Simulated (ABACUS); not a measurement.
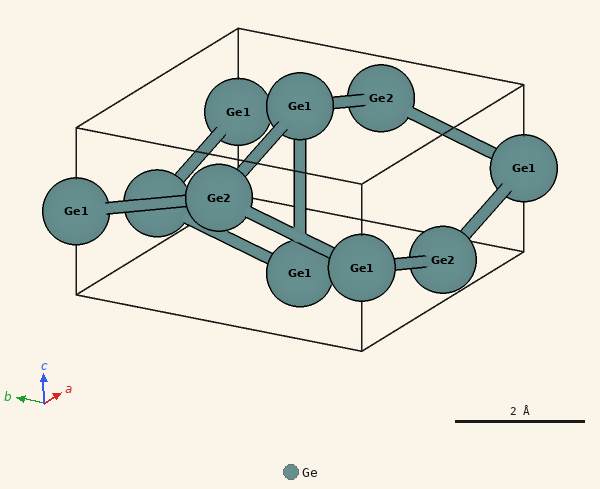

*The structure (ball-and-stick view of the cell 2 times as large as that of the calculation, set on its symmetry axes, seen at an oblique angle; atoms are numbered from 1 in the order of the input).*

Near neighbours in the crystal (not all of them lie inside the picture): Ge has 6 Ge at 2.65 to 2.78 Å.

## Single-point calculation at one volume of an equation of state, with input and output: Ge (part 1 of 2)

Ge (I4₁/amd, 2 atoms in the cell), computed with Kohn-Sham DFT of a periodic cell, SCAN, SG15 ONCV 1.2 PBE, no spin polarisation (ABACUS 3.10.1).

The structure derives from a Materials Project entry. It belongs to a series of runs on one base structure; here: volume scaled by 0.98.

**Log**
```
ABACUS v3.10.1

               Atomic-orbital Based Ab-initio Computation at UStc

 ------------------------------------------------------------------------------------

 READING GENERAL INFORMATION
                           global_out_dir = OUT.Ge/
                           global_in_card = INPUT
                               pseudo_dir = ./
                              orbital_dir =
                                    DSIZE = 4
                                    GSIZE = 1

 READING UNITCELL INFORMATION
                                    ntype = 1
                  lattice constant (Bohr) = 1.88973
              lattice constant (Angstrom) = 1

 READING ATOM TYPE 1
                               atom label = Ge
                      L=0, number of zeta = 1
                      L=1, number of zeta = 1
                      L=2, number of zeta = 1
             number of atom for this type = 2

                        TOTAL ATOM NUMBER = 2
DIRECT COORDINATES
    atom                   x                   y                   z     mag                  vx                  vy                  vz
taud_Ge1            0.5000000000        0.5000000000        0.0000000000  0.0000        0.0000000000        0.0000000000        0.0000000000
taud_Ge2            0.2500000000        0.7500000000        0.5000000000  0.0000        0.0000000000        0.0000000000        0.0000000000

                          Volume (Bohr^3) = 245.013
                             Volume (A^3) = 36.3072

 Lattice vectors: (Cartesian coordinate: in unit of a_0)
             +3.87367                  +0                  +0
             -2.87893            +2.59173                  +0
            -0.497368            -1.29586            +3.61644
 Reciprocal vectors: (Cartesian coordinate: in unit of 2 pi/a_0)
            +0.258153           +0.286761           +0.138257
                   -0           +0.385843           +0.138257
                   +0                  -0           +0.276515
 The esolver type has been set to : ksdft_pw

                PAO radial cut off (Bohr) = 10

 Read in pseudopotential file is Ge_ONCV_PBE-1.2.upf
                     pseudopotential type = NC
          exchange-correlation functional = PBE
                 nonlocal core correction = 0
                        valence electrons = 14
                                     lmax = 2
                           number of zeta = 0
                     number of projectors = 6
                           L of projector = 0
                           L of projector = 0
                           L of projector = 1
                           L of projector = 1
                           L of projector = 2
                           L of projector = 2
 XC functional updated to : scan
          exchange-correlation functional = SCAN
     initial pseudo atomic orbital number = 0

 SETUP THE ELECTRONS NUMBER
            electron number of element Ge = 14
      total electron number of element Ge = 28
            AUTOSET number of electrons:  = 28
                           occupied bands = 14
                                   NBANDS = 18
                                   NLOCAL = 18

%%%%%%%%%%%%%%%%%%%%%%%%%%%%%%%%%%%%%%%%%%%%%%%%%%%%%%%%%%%%%%%%%%%%%%%%%%%%%%%%%%%%%%%%%%%%%%%%%%%%%%%%%%
 Warning: the number of valence electrons in pseudopotential > 4 for Ge: [Ar] 3d10 4s2 4p2
 Pseudopotentials with additional electrons can yield (more) accurate outcomes, but may be less efficient.
 If you're confident that your chosen pseudopotential is appropriate, you can safely ignore this warning.
%%%%%%%%%%%%%%%%%%%%%%%%%%%%%%%%%%%%%%%%%%%%%%%%%%%%%%%%%%%%%%%%%%%%%%%%%%%%%%%%%%%%%%%%%%%%%%%%%%%%%%%%%%

 SETUP THE PLANE WAVE BASIS
 energy cutoff for charge/potential (unit:Ry) = 364
            fft grid for charge/potential = [ 45, 45, 45 ]
                        fft grid division = [ 1, 1, 1 ]
        big fft grid for charge/potential = [ 45, 45, 45 ]
                                     nbxx = 91125
                                     nrxx = 91125

 SETUP PLANE WAVES FOR CHARGE/POTENTIAL
                    number of plane waves = 28719
                         number of sticks = 1035

 PARALLEL PW FOR CHARGE/POTENTIAL
     PROC   COLUMNS(POT)             PW
        1           1035          28719
 --------------- sum -------------------
        1           1035          28719
                            number of |g| = 1932
                                  max |g| = 32.9043
                                  min |g| = 0

----------- Double Check Mixing Parameters Begin ------------
mixing_type: broyden
mixing_beta: 0.7
mixing_gg0: 1
mixing_gg0_min: 0.1
mixing_ndim: 8
----------- Double Check Mixing Parameters End ------------

 LATTICE VECTORS: (CARTESIAN COORDINATE: IN UNIT OF A0)
             +3.87367                  +0                  +0
             -2.87893            +2.59173                  +0
            -0.497368            -1.29586            +3.61644
                       right hand lattice = 1
                                   NORM_A = 3.87367
                                   NORM_B = 3.87367
                                   NORM_C = 3.87367
                           ALPHA (DEGREE) = 97.377
                           BETA  (DEGREE) = 97.377
                           GAMMA (DEGREE) = 138.005

 The lattice vectors have been changed (STRU_SIMPLE.cif)

(for optimal symmetric configuration:)
                             BRAVAIS TYPE = 6
                     BRAVAIS LATTICE NAME = 06. Tetrogonal I (body-centered)
                                    ibrav = 6
                                    IBRAV = 6
                                  BRAVAIS = BODY CENTERED TETROGONAL CELL
                       LATTICE CONSTANT A = 5.11442
                                C/A RATIO = 0.542792
Original cell was already a primitive cell.
                        ROTATION MATRICES = 16
              PURE POINT GROUP OPERATIONS = 8
                   SPACE GROUP OPERATIONS = 16
                                       C2 = 3
                                       C3 = 0
                                       C4 = 0
                                       C6 = 0
                                       S1 = 2
                                       S3 = 0
                                       S4 = 2
                                       S6 = 0
                              POINT GROUP = D_2d
               POINT GROUP IN SPACE GROUP = D_4h

 SETUP K-POINTS
                                    nspin = 1
                   Input type of k points = Monkhorst-Pack(Gamma)
                                   nkstot = 343
                       right hand lattice = 1
(for reciprocal lattice: )
                             BRAVAIS TYPE = 6
                     BRAVAIS LATTICE NAME = 06. Tetrogonal I (body-centered)
                                    ibrav = 6
                       right hand lattice = 1
(for k-lattice: )
                             BRAVAIS TYPE = 6
                     BRAVAIS LATTICE NAME = 06. Tetrogonal I (body-centered)
                                    ibrav = 6
                       right hand lattice = 1
                        ROTATION MATRICES = 16
                               nkstot_ibz = 40
K-POINTS REDUCTION ACCORDING TO SYMMETRY
     IBZ    DIRECT_X    DIRECT_Y    DIRECT_Z  WEIGHT  ibz2bz
       1  0.00000000  0.00000000  0.00000000  0.0029       0
       2 -0.14285714  0.00000000  0.14285714  0.0233       1
       3 -0.28571429  0.00000000  0.28571429  0.0233       2
       4 -0.42857143  0.00000000  0.42857143  0.0233       3
       5 -0.14285714 -0.14285714  0.28571429  0.0233       8
       6 -0.14285714 -0.28571429  0.42857143  0.0466       9
       7  0.42857143  0.14285714  0.42857143  0.0466      10
       8 -0.14285714  0.42857143 -0.28571429  0.0466      11
       9 -0.14285714  0.28571429 -0.14285714  0.0466      12
      10 -0.14285714  0.14285714  0.00000000  0.0117      13
      11  0.28571429  0.28571429  0.42857143  0.0233      16
      12  0.42857143  0.28571429  0.28571429  0.0466      17
      13 -0.28571429  0.42857143 -0.14285714  0.0466      18
      14 -0.28571429  0.28571429  0.00000000  0.0117      19
      15  0.42857143  0.42857143  0.14285714  0.0233      24
      16 -0.42857143  0.42857143  0.00000000  0.0117      25
      17 -0.14285714 -0.14285714  0.42857143  0.0233      57
      18  0.42857143  0.14285714  0.28571429  0.0466      58
      19 -0.14285714  0.14285714  0.14285714  0.0117      62
      20  0.28571429  0.28571429  0.28571429  0.0233      65
      21  0.42857143  0.28571429  0.14285714  0.0233      66
      22 -0.28571429  0.28571429  0.14285714  0.0233      68
      23 -0.28571429  0.14285714  0.28571429  0.0233      69
      24 -0.42857143  0.42857143  0.14285714  0.0233      74
      25 -0.42857143  0.28571429  0.28571429  0.0466      75
      26 -0.42857143  0.14285714  0.42857143  0.0233      76
      27  0.42857143  0.42857143  0.28571429  0.0233      81
      28  0.42857143  0.28571429  0.42857143  0.0466      82
      29  0.42857143  0.14285714 -0.42857143  0.0233      83
      30  0.28571429  0.28571429 -0.42857143  0.0233      89
[... 10 further k points ...]

                               nkstot now = 40
[... K-POINTS DIRECT COORDINATES: 40 rows ...]

           k-point number in this process = 10
       minimum distributed K point number = 10
[... stars of the k points ...]

[... K-POINTS CARTESIAN COORDINATES: 10 rows ...]

[... K-POINTS DIRECT COORDINATES: 10 rows ...]

 SETUP PLANE WAVES FOR WAVE FUNCTIONS
     energy cutoff for wavefunc (unit:Ry) = 91
              fft grid for wave functions = [ 45, 45, 45 ]
                    number of plane waves = 4805
                         number of sticks = 315

 PARALLEL PW FOR WAVE FUNCTIONS
     PROC   COLUMNS(POT)             PW
        1            315           4805
 --------------- sum -------------------
        1            315           4805

 SETUP NONLOCAL PSEUDOPOTENTIALS IN PLANE WAVE BASIS
 Ge non-local projectors:
 projector 1 L=0
 projector 2 L=0
 projector 3 L=1
 projector 4 L=1
 projector 5 L=2
 projector 6 L=2
      TOTAL NUMBER OF NONLOCAL PROJECTORS = 36

 Init Non-Local PseudoPotential table :
 Init Non-Local-Pseudopotential done.

                                     npwx = 3603

 -------------------------------------------
 SELF-CONSISTENT
 -------------------------------------------
                                 init_chg = atomic

 PW ALGORITHM --------------- ION=   1  ELEC=   1--------------------------------
 Notice: Threshold on eigenvalues was too large.
 hsover_error=0.28 > DRHO=0.0478091
 Origin diag ethr = 0.01
 New diag ethr = 0.000170747

 Density error is 0.0452607082198
                          Error Threshold = 0.000170746926134
----------------------------------------------------------
     Energy           Rydberg                 eV
----------------------------------------------------------
 E_KohnSham     -281.2150859376      -3826.1275323113
 E_Harris       -280.9254885187      -3822.1873572886
 E_Fermi        1.0381307775         14.1244938436
----------------------------------------------------------

 PW ALGORITHM --------------- ION=   1  ELEC=   2--------------------------------

 Density error is 0.00188927669147
                          Error Threshold = 0.000161645386499
----------------------------------------------------------
     Energy           Rydberg                 eV
----------------------------------------------------------
 E_KohnSham     -281.4651132870      -3829.5293289190
 E_Harris       -280.4463877910      -3815.6688574755
 E_Fermi        1.0434781649         14.1972487813
----------------------------------------------------------

 PW ALGORITHM --------------- ION=   1  ELEC=   3--------------------------------

 Density error is 0.000975888441495
                          Error Threshold = 6.74741675523e-06
----------------------------------------------------------
     Energy           Rydberg                 eV
----------------------------------------------------------
 E_KohnSham     -281.4821544272      -3829.7611855262
 E_Harris       -281.2683604843      -3826.8523697043
 E_Fermi        1.0429946682         14.1906704718
----------------------------------------------------------

 PW ALGORITHM --------------- ION=   1  ELEC=   4--------------------------------

 Density error is 0.000496641301774
                          Error Threshold = 3.48531586248e-06
----------------------------------------------------------
     Energy           Rydberg                 eV
----------------------------------------------------------
 E_KohnSham     -281.4866982804      -3829.8230078208
 E_Harris       -281.3681193790      -3828.2096590981
 E_Fermi        1.0443450153         14.2090428860
----------------------------------------------------------

 PW ALGORITHM --------------- ION=   1  ELEC=   5--------------------------------

 Density error is 2.56163763659e-06
                          Error Threshold = 1.77371893491e-06
----------------------------------------------------------
     Energy           Rydberg                 eV
----------------------------------------------------------
 E_KohnSham     -281.4873522771      -3829.8319059018
 E_Harris       -281.4911571050      -3829.8836732411
 E_Fermi        1.0467812634         14.2421897420
----------------------------------------------------------

 PW ALGORITHM --------------- ION=   1  ELEC=   6--------------------------------

 Density error is 1.19433940573e-06
                          Error Threshold = 9.14870584496e-09
----------------------------------------------------------
     Energy           Rydberg                 eV
```
